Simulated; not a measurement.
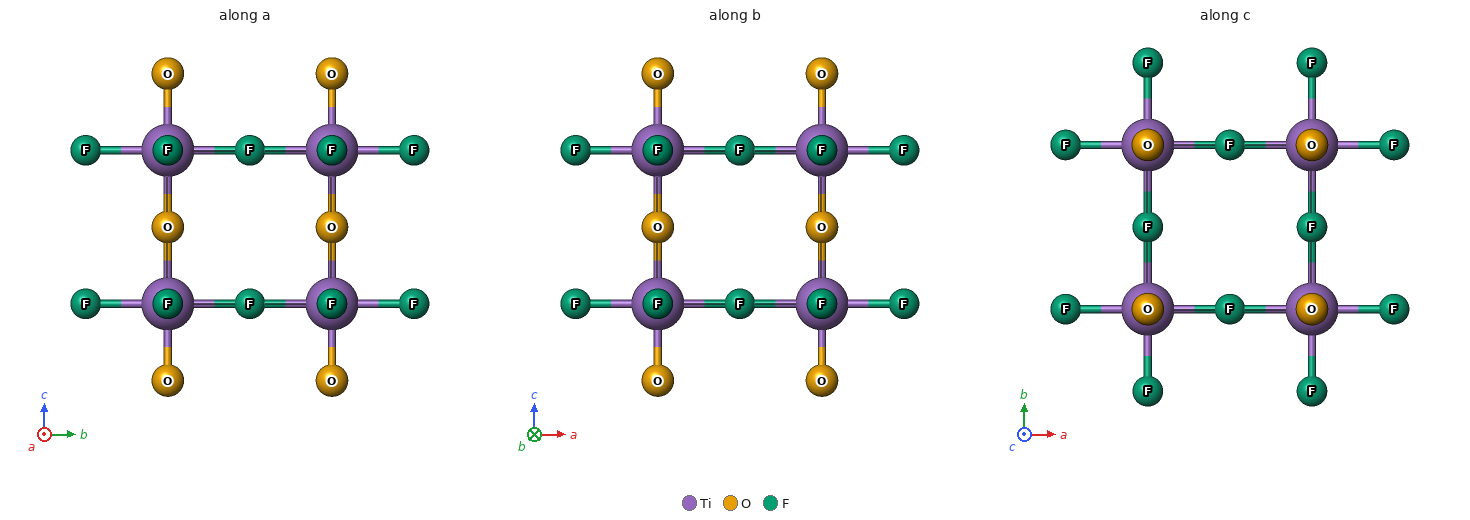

This ball-and-stick model is shown along the a axis, along the b axis and along the c axis. Lines trace the edges of the conventional unit cell. Some neighbours outside the box are added.

Lattice: a = 3.946 Å, b = 3.946 Å, c = 3.688 Å, α = 90.00°, β = 90.00°, γ = 90.00°.

Bonding distances used: F–Ti up to 2.49 Å, O–Ti up to 2.32 Å (cut-off distances).

The composition is TiOF2.

Question: State the space group and its number.

Answer: P4/mmm (No. 123), with Ti on 1a, O on 1b and F on 2f.

Question: How many neighbours does Ti have, and of what kind?

Answer: Each Ti has four F and two O in a distorted octahedral arrangement (about 2.0 Å to F, 1.8 Å to O).

Question: Describe the coordination of F.

Answer: Two Ti in a linear arrangement at about 2.0 Å.

Question: Describe the connectivity.

Answer: The bonds build a three-dimensional framework.

Its origin is a structure listed in the Materials Project. Earlier steps of the study may have refined or changed the cell and positions. The program was used for an electronic-structure calculation on it.

The run behind this (4 atoms in its input, 2 SCF iterations) took 4.4 s (wall time) on one thread of Intel Xeon 6975P-C (Granite Rapids). Command: `dft run input.yaml --threads 1 --pin off --max-ram 2560MiB --backend cpu --events-out ev --progress --plain --runs-dir out`. The host was shared with other jobs. The program was a development build.
